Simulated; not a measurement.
**Single-point calculation, with input and output: W₁₂HS₂₄ (part 2 of 2)**

W₁₂HS₂₄ (defect cell, 37 atoms in the cell); DFT PBE, scalar-relativistic, plane waves, PAW, spin-polarised; cutoff 420 eV, 2×2×2 k-mesh, Gaussian smearing of 0.05 eV, collinear spins. The structure derives from a Materials Project entry.

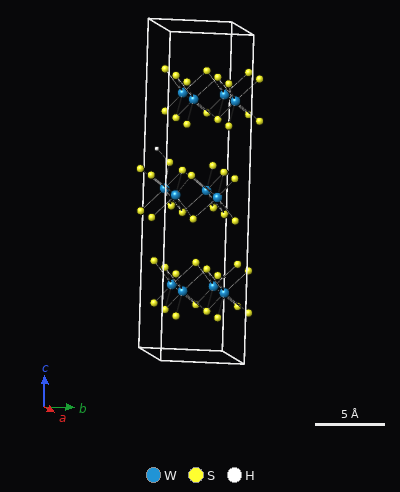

**Figure 1.** The structure (ball-and-stick view of the cell of the calculation, with the vacuum cut short, seen slightly off an axis; bonded neighbours outside the cell are drawn too). An atom can appear more than once, as a periodic image.

Output, continued
```
  k-point 0 ↑: bands = ["-69.0320", "-69.0157", "-69.0150", "-69.0150", "-68.7987", "-68.7896", "-68.7821", "-68.7820", "-68.7818", "-68.7594", "-68.7519", "-68.6771", "-33.4883", "-33.4882", "-33.4879", "-33.3091", "-33.2573", "-33.2550", "-33.2549", "-33.2548", "-33.2480", "-33.2474", "-33.2472", "-33.2356", "-33.2354", "-33.2347", "-33.2228", "-33.1802", "-33.1570", "-33.1566", "-33.0755", "-33.0549", "-33.0140", "-33.0139", "-33.0137", "-33.0081", "-33.0027", "-33.0020", "-33.0020", "-33.0020",
      "-32.9734", "-32.9720", "-32.9670", "-32.9621", "-32.9236", "-32.9236", "-32.8916", "-32.8353", "-9.8452", "-9.7492", "-9.6101", "-8.4342", "-8.2152", "-7.9802", "-7.7669", "-7.7363", "-7.7332", "-7.7303", "-7.5130", "-7.5082", "-7.4991", "-7.4988", "-7.4986", "-7.4746", "-7.4732", "-7.4717", "-7.3320", "-7.2480", "-7.2390", "-7.2385", "-7.2379", "-7.2280", "-2.1995", "-1.5597", "-1.5588", "-1.5577", "-1.4350", "-1.3384", "-1.3285", "-1.3244",
      "-1.3217", "-1.3153", "-1.2742", "-1.1828", "-0.4980", "-0.2234", "-0.2218", "-0.2207", "-0.0694", "-0.0448", "0.0135", "0.0137", "0.0143", "0.3454", "0.4950", "0.4996", "0.5050", "0.6685", "0.7220", "0.7364", "0.7429", "0.7640", "1.5077", "1.5084", "1.5088", "1.5736", "1.7159", "1.7405", "1.7419", "1.7420", "1.7428", "1.8281", "2.0671", "2.0675", "2.3000", "2.3001", "2.3061", "2.3643", "2.7177", "2.7693",
      "2.7711", "2.7768", "2.9216", "2.9523", "2.9628", "3.0109", "3.0116", "3.0120", "3.1535", "3.2940", "3.2949", "3.4334", "3.5279", "3.5279", "3.5690", "3.6353", "3.6374", "3.6389", "3.7147", "3.8081", "3.8476", "3.8718", "3.8720", "3.8723", "3.9867", "3.9880", "3.9907", "4.0756", "4.2222", "4.2247", "4.2248", "4.2308", "4.2899", "4.7857", "4.9830", "5.1809", "6.6562", "7.7685", "7.7691", "7.7707",
      "7.7936", "7.7949", "7.9363", "7.9432", "7.9469", "7.9680", "8.0027", "8.0030", "8.0031", "8.0048", "8.0172", "8.0291", "8.0291", "8.0850", "8.1600", "8.1790", "8.1795", "8.2025", "8.2114", "8.2119", "8.2610", "8.4113", "8.4324", "8.4481", "8.4548", "8.4637", "8.7775", "8.8900", "8.9184", "8.9624", "9.0664", "9.1126", "9.1641", "9.1964"]
  k-point 1 ↑: bands = ["-69.0320", "-69.0157", "-69.0150", "-69.0150", "-68.7987", "-68.7896", "-68.7821", "-68.7820", "-68.7818", "-68.7594", "-68.7519", "-68.6771", "-33.4883", "-33.4882", "-33.4879", "-33.3091", "-33.2573", "-33.2550", "-33.2549", "-33.2548", "-33.2480", "-33.2474", "-33.2472", "-33.2356", "-33.2354", "-33.2347", "-33.2228", "-33.1802", "-33.1570", "-33.1566", "-33.0755", "-33.0549", "-33.0140", "-33.0139", "-33.0137", "-33.0081", "-33.0027", "-33.0020", "-33.0020", "-33.0020",
      "-32.9734", "-32.9720", "-32.9670", "-32.9621", "-32.9236", "-32.9236", "-32.8916", "-32.8353", "-9.8452", "-9.7492", "-9.6101", "-8.4342", "-8.2152", "-7.9802", "-7.7669", "-7.7363", "-7.7332", "-7.7303", "-7.5130", "-7.5082", "-7.4991", "-7.4988", "-7.4986", "-7.4746", "-7.4732", "-7.4717", "-7.3320", "-7.2480", "-7.2390", "-7.2385", "-7.2379", "-7.2280", "-2.1995", "-1.5597", "-1.5588", "-1.5577", "-1.4350", "-1.3384", "-1.3285", "-1.3244",
      "-1.3217", "-1.3153", "-1.2742", "-1.1828", "-0.4980", "-0.2234", "-0.2218", "-0.2207", "-0.0694", "-0.0448", "0.0135", "0.0137", "0.0143", "0.3454", "0.4950", "0.4996", "0.5050", "0.6685", "0.7220", "0.7364", "0.7429", "0.7640", "1.5077", "1.5084", "1.5088", "1.5736", "1.7159", "1.7405", "1.7419", "1.7420", "1.7428", "1.8281", "2.0671", "2.0675", "2.3000", "2.3001", "2.3061", "2.3643", "2.7176", "2.7693",
      "2.7711", "2.7768", "2.9216", "2.9523", "2.9628", "3.0109", "3.0116", "3.0120", "3.1535", "3.2940", "3.2949", "3.4334", "3.5279", "3.5279", "3.5690", "3.6353", "3.6374", "3.6389", "3.7147", "3.8081", "3.8476", "3.8718", "3.8720", "3.8722", "3.9867", "3.9880", "3.9907", "4.0756", "4.2222", "4.2247", "4.2248", "4.2308", "4.2899", "4.7858", "4.9829", "5.1809", "6.6562", "7.7685", "7.7691", "7.7707",
      "7.7936", "7.7949", "7.9363", "7.9432", "7.9469", "7.9680", "8.0027", "8.0030", "8.0031", "8.0048", "8.0172", "8.0291", "8.0291", "8.0850", "8.1600", "8.1790", "8.1795", "8.2025", "8.2114", "8.2119", "8.2610", "8.4113", "8.4324", "8.4481", "8.4548", "8.4637", "8.7775", "8.8901", "8.9184", "8.9624", "9.0664", "9.1125", "9.1641", "9.1965"]
  k-point 2 ↑: bands = ["-69.0238", "-69.0234", "-69.0154", "-69.0150", "-68.7904", "-68.7902", "-68.7883", "-68.7821", "-68.7818", "-68.7603", "-68.7519", "-68.6775", "-33.4275", "-33.4272", "-33.3252", "-33.3240", "-33.2984", "-33.2976", "-33.2786", "-33.2782", "-33.2477", "-33.2474", "-33.1966", "-33.1962", "-33.1941", "-33.1938", "-33.1898", "-33.1680", "-33.0916", "-33.0915", "-33.0891", "-33.0651", "-33.0649", "-33.0449", "-33.0446", "-33.0392", "-33.0265", "-33.0237", "-33.0198", "-33.0141",
      "-33.0138", "-33.0039", "-32.9749", "-32.9631", "-32.9628", "-32.9419", "-32.9330", "-32.9267", "-9.0908", "-8.9256", "-8.9218", "-8.6907", "-8.6895", "-8.6743", "-8.1005", "-7.8820", "-7.8783", "-7.7671", "-7.7616", "-7.6560", "-7.6446", "-7.6412", "-7.5739", "-7.5440", "-7.5300", "-7.5294", "-7.4500", "-7.4475", "-7.2908", "-7.2272", "-7.2142", "-7.2132", "-1.6267", "-0.7803", "-0.7790", "-0.6002", "-0.5726", "-0.5593", "-0.5469", "-0.5454",
      "-0.5429", "-0.3663", "-0.3340", "-0.3322", "-0.3231", "-0.3024", "-0.1240", "-0.0991", "-0.0983", "-0.0551", "0.0494", "0.4250", "0.4303", "0.6341", "0.6609", "0.6652", "0.7690", "0.7734", "0.7912", "0.9848", "1.0087", "1.0137", "1.0534", "1.0561", "1.1759", "1.2793", "1.2999", "1.3430", "1.3605", "1.3721", "1.4274", "1.5625", "1.6041", "1.6047", "1.6130", "1.6229", "1.7868", "1.8259", "1.8401", "1.8462",
      "2.2329", "2.2337", "2.3905", "2.4664", "2.4668", "2.4931", "2.5204", "2.9017", "2.9061", "2.9848", "2.9908", "3.1220", "3.1373", "3.1375", "3.1633", "3.2126", "3.2241", "3.2257", "3.2260", "3.2285", "3.3559", "3.4204", "3.5016", "3.5270", "4.0541", "4.0580", "4.1984", "4.2886", "4.2944", "4.3153", "4.3206", "4.3391", "4.4461", "4.5521", "4.5529", "4.5683", "5.7228", "7.1725", "7.2303", "7.3184",
      "7.3206", "7.3814", "7.4321", "7.4563", "7.4592", "7.4861", "7.5194", "7.5281", "7.5692", "7.6065", "7.6107", "7.6921", "7.6940", "7.7061", "7.9489", "8.0661", "8.0705", "8.2009", "8.2012", "8.2708", "8.2901", "8.3088", "8.3329", "8.4055", "8.4198", "8.4217", "8.4610", "8.4618", "8.4866", "8.5240", "8.5992", "8.6292", "8.9993", "9.0043"]
  k-point 7 ↓: bands = ["-69.0233", "-69.0229", "-69.0149", "-69.0145", "-68.7903", "-68.7902", "-68.7880", "-68.7819", "-68.7819", "-68.7472", "-68.7464", "-68.5875", "-33.4265", "-33.4264", "-33.3244", "-33.3238", "-33.2978", "-33.2973", "-33.2779", "-33.2775", "-33.2470", "-33.2467", "-33.1956", "-33.1954", "-33.1939", "-33.1938", "-33.1833", "-33.0915", "-33.0915", "-33.0871", "-33.0808", "-33.0650", "-33.0649", "-33.0603", "-33.0448", "-33.0447", "-33.0358", "-33.0262", "-33.0139", "-33.0138",
      "-32.9982", "-32.9863", "-32.9630", "-32.9629", "-32.9405", "-32.8892", "-32.8531", "-32.7575", "-9.0303", "-8.9237", "-8.9229", "-8.6905", "-8.6897", "-8.6750", "-8.0938", "-7.8802", "-7.8794", "-7.7642", "-7.7636", "-7.6498", "-7.6448", "-7.6368", "-7.5811", "-7.5301", "-7.5298", "-7.5107", "-7.4487", "-7.4484", "-7.2806", "-7.2146", "-7.2138", "-7.1985", "-1.6510", "-0.7795", "-0.7792", "-0.5723", "-0.5606", "-0.5467", "-0.5455", "-0.5383",
      "-0.4649", "-0.3412", "-0.3330", "-0.3319", "-0.3221", "-0.2780", "-0.1389", "-0.0990", "-0.0985", "-0.0649", "0.3190", "0.4270", "0.4295", "0.6583", "0.6612", "0.6986", "0.7420", "0.7725", "0.7796", "0.9987", "1.0088", "1.0199", "1.0533", "1.0562", "1.1680", "1.2150", "1.2974", "1.3046", "1.3724", "1.3766", "1.4545", "1.5631", "1.6035", "1.6056", "1.6124", "1.6229", "1.7714", "1.8379", "1.8399", "1.9044",
      "2.2325", "2.2342", "2.3896", "2.4666", "2.4666", "2.5160", "2.6083", "2.9041", "2.9051", "2.9875", "2.9890", "3.1247", "3.1374", "3.1375", "3.1669", "3.2026", "3.2254", "3.2256", "3.2280", "3.2322", "3.3020", "3.4326", "3.4903", "3.5385", "4.0577", "4.0580", "4.2419", "4.2835", "4.2977", "4.3162", "4.3192", "4.3219", "4.4914", "4.5527", "4.5527", "4.6329", "6.3713", "7.1433", "7.1917", "7.3162",
      "7.3393", "7.3636", "7.3893", "7.4580", "7.4602", "7.4771", "7.5364", "7.5523", "7.5631", "7.6112", "7.6765", "7.6935", "7.6940", "7.7575", "8.0542", "8.0695", "8.1764", "8.2015", "8.2211", "8.2406", "8.2795", "8.3060", "8.3574", "8.3743", "8.3903", "8.4231", "8.4478", "8.4578", "8.5141", "8.5611", "8.6217", "8.6333", "9.0028", "9.0032"]
--- Löwdin populations: 37 sites ---
  site symbol       q [e]    m [muB]
     0      W     13.5606     0.2188
     1      W     13.5321    -0.0015
     2      W     13.5524     0.0238
     3      W     13.5525     0.0240
     4      W     13.5296     0.0019
     5      W     13.5291     0.0024
     6      W     13.5294     0.0004
     7      W     13.5293     0.0003
     8      W     13.5291     0.0001
     9      W     13.5291     0.0002
    10      W     13.5291     0.0000
    11      W     13.5291     0.0000
    12      S      6.1148     0.0003
    13      S      6.1139     0.0000
    14      S      6.1145     0.0001
    15      S      6.1146     0.0001
    16      S      6.1158     0.0001
    17      S      6.1154    -0.0000
    18      S      6.1151     0.0001
    19      S      6.1151     0.0001
    20      S      5.9836     0.0420
    21      S      6.1427     0.0102
    22      S      6.1348     0.0071
    23      S      6.1346     0.0071
    24      S      6.1192     0.0004
    25      S      6.1167     0.0000
    26      S      6.1211     0.0006
    27      S      6.1210     0.0006
    28      S      6.1170    -0.0000
    29      S      6.1170     0.0000
    30      S      6.1170     0.0000
    31      S      6.1170     0.0000
    32      S      6.1288     0.0206
    33      S      6.1071     0.0085
    34      S      6.1035     0.0032
    35      S      6.1033     0.0033
    36      H      0.9514     0.1024
  spilling = 0.009309 (of n_electrons = 313.000000)
--- Bader charges: 37 sites ---
  site symbol  charge [e]  shift [e]    m [muB]
     0      W      1.2974     0.0042     0.2042
     1      W      1.3737     0.0047     0.0022
     2      W      1.3448     0.0047     0.0211
     3      W      1.3445     0.0047     0.0213
     4      W      1.3743     0.0048     0.0016
     5      W      1.3741     0.0048     0.0021
     6      W      1.3739     0.0048     0.0004
     7      W      1.3741     0.0048     0.0003
     8      W      1.3746     0.0048     0.0001
     9      W      1.3746     0.0048     0.0002
    10      W      1.3746     0.0048     0.0000
    11      W      1.3746     0.0048     0.0000
    12      S     -0.6862     0.0024     0.0002
    13      S     -0.6858     0.0024     0.0001
    14      S     -0.6861     0.0024     0.0003
    15      S     -0.6861     0.0024     0.0003
    16      S     -0.6866     0.0024     0.0001
    17      S     -0.6864     0.0024     0.0001
    18      S     -0.6863     0.0024     0.0003
    19      S     -0.6863     0.0024     0.0002
    20      S     -0.5012     0.0017     0.0639
    21      S     -0.7052     0.0023     0.0098
    22      S     -0.7101     0.0024     0.0150
    23      S     -0.7102     0.0024     0.0151
    24      S     -0.6891     0.0024     0.0004
    25      S     -0.6880     0.0024     0.0009
    26      S     -0.6936     0.0024     0.0025
    27      S     -0.6933     0.0024     0.0024
    28      S     -0.6886     0.0024     0.0000
    29      S     -0.6886     0.0024     0.0000
    30      S     -0.6886     0.0024     0.0000
    31      S     -0.6886     0.0024     0.0000
    32      S     -0.6927     0.0022     0.0156
    33      S     -0.6962     0.0025     0.0131
    34      S     -0.6747     0.0024     0.0078
    35      S     -0.6748     0.0024     0.0079
    36      H      0.0184     0.0033     0.0899
  estimated error of the sums over rays = 3.6e-4 e
```

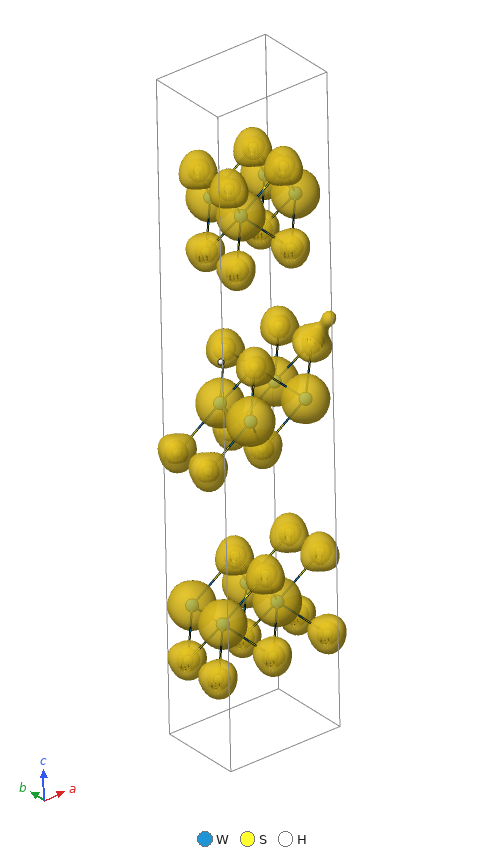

**Figure 2.** Isosurface of the valence pseudo-density at 1 e/Å³ (yellow), seen slightly off an axis. Sticks mark near contacts. At this value the density breaks into separate islands; it holds about 45 % of the electrons treated as valence (semicore included). It is pinched off along the W–S (2.40 Å) and W–S (2.62 Å) contacts. On the grid the lowest density along these lines, outside the cores, is 1.2 e/Å³ (S–H, 1.45 Å), 0.64 e/Å³ (W–S, 2.40 Å) and 0.39 e/Å³ (W–S, 2.62 Å). In a PAW calculation such maps are meaningful between the atoms, not at the nuclei.

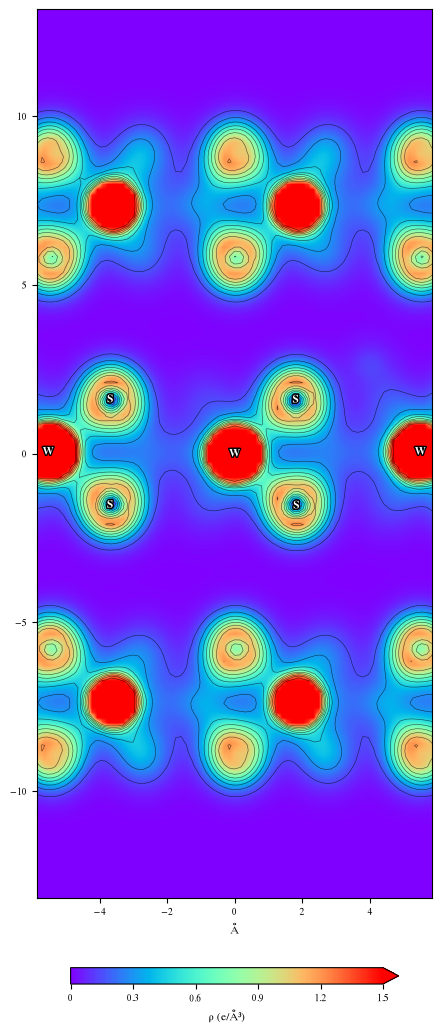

**Figure 3.** Valence electron density on the (11̄0) plane of the calculation cell, a cut from vacuum to vacuum. The section cuts through W and S sites. W–S (2.42 Å): ρ at the midpoint is about 0.61 e/Å³. The density dies away to nearly zero in the vacuum.

Summary

```json
{"quantity": "outcome", "value": "converged"}
{"quantity": "electrons treated", "value": "313"}
{"quantity": "free energy", "value": "−146312.0021 eV"}
{"quantity": "Fermi energy", "value": "6.251 eV"}
{"quantity": "gap on the k-point mesh", "value": "none (metallic)"}
{"quantity": "net moment of the cell", "value": "0.50 μB"}
{"quantity": "integrated absolute moment", "value": "0.57 μB"}
{"quantity": "largest force (length of the vector)", "value": "0.044 eV/Å"}
{"quantity": "wall time", "value": "4 min (CPU time 16 min)"}
{"quantity": "peak memory", "value": "5.1 GiB"}
```

Notes

Spin–orbit coupling is left out, which matters for W. The k-point mesh may be coarse for a cell of this size, so the results may not be converged.

Hardware used: 4 threads of Arm Neoverse V1. The host was shared with other jobs. The program was a development build.
